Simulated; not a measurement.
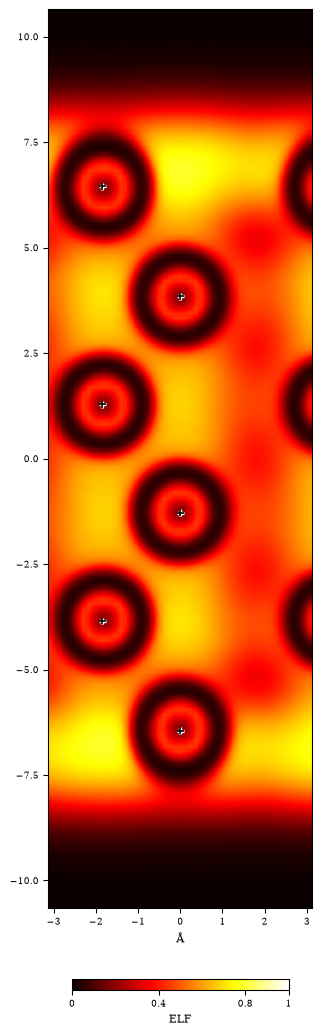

The ELF on a plane through atoms (crosses mark nuclei in the plane).

All numbers below come from DFT PBE, scalar-relativistic, plane waves, PAW.

Candidates:
A. Mg (slab), a = 3.21 Å, b = 3.21 Å, c = 27.86 Å, α = 90.00°, β = 90.00°, γ = 120.00°. 
B. Ir, a = 3.87 Å, b = 3.87 Å, c = 3.87 Å, α = 90.00°, β = 90.00°, γ = 90.00°. Space group Fm-3m; a cell that goes back to a database of computed crystals (as listed there, or changed since), not necessarily the ambient phase; computed without spin polarisation.
C. Si, a = 5.47 Å, b = 5.47 Å, c = 5.47 Å, α = 90.00°, β = 90.00°, γ = 90.00°. Space group Fd-3m; a cell that goes back to a database of computed crystals (as listed there, or changed since), not necessarily the ambient phase.

Which candidate gave the map?

Candidate A: Mg on the (110) plane of the calculation cell, a cut from vacuum to vacuum, which holds Mg. Mg–Mg (3.16 Å): the ELF reaches about 0.55 near the midpoint. Mg–Mg (3.20 Å): the ELF reaches about 0.55 near the midpoint.

Wall time of the runs: PBE relaxation (6 atoms), 3.6 s on 4 threads of Intel Xeon 6975P-C (Granite Rapids); PBE cell relaxation (2 runs), 2.1 to 5.3 s each on 4 threads of Arm Neoverse N1. Each time covers all that its run computed. The hosts were shared with other jobs. The program was a development build.
